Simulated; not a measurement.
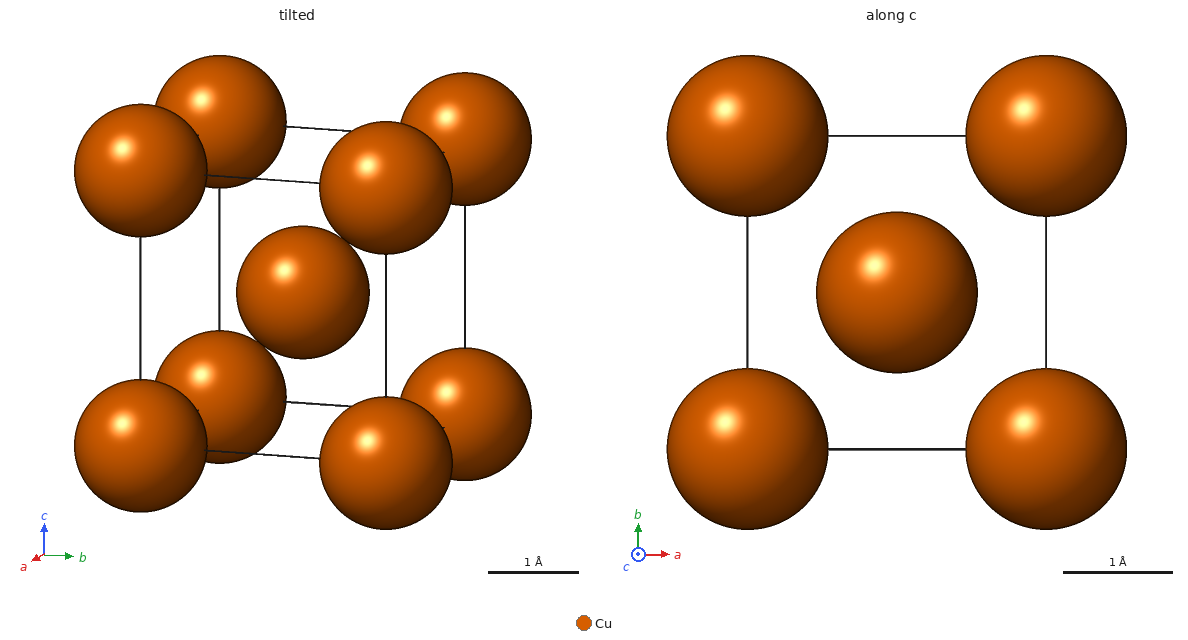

The image is a spheres-only drawing of a crystal, viewed slightly off an axis and along the c axis. Thin lines show the conventional unit cell, with boundary atoms drawn in all their periodic places.

Cu, space group Immm (No. 71), a = 2.75 Å, b = 2.89 Å, c = 3.14 Å, α = 90.00°, β = 90.00°, γ = 90.00°.

Run with an electronic-structure code, DFT PBEsol, scalar-relativistic, plane waves, PAW and these settings: 420 eV cutoff, k-points about 0.13 Å⁻¹ apart, Gaussian smearing of 0.15 eV, no spin polarisation.

What does the calculation say: metal or gapped?

No gap: in this calculation bands cross the Fermi level.

What is the pressure at this volume?

The computed pressure is -12.1 GPa (stretched: it would shrink). The stress isn't hydrostatic: its largest component is 13.1 GPa in size.

Origin of the cell: a structure listed in the Materials Project. The cell was then strained or its atoms displaced on purpose. An electronic-structure calculation with the program was run on it.

At this level of theory the run's own cell isn't at rest (stretched, at -12 GPa), so its distances can differ from those at equilibrium, the more so the softer the solid.

Time and hardware: the PBEsol single point behind this needed 20 s of wall time on one thread of AMD EPYC 7R43 (Zen 3), with a peak memory of 0.67 GiB. Command: `dft run input.yaml --threads 1 --pin off --max-ram 2560MiB --backend cpu --events-out ev --progress --plain --runs-dir out`. The host was shared, and the program was a development build.
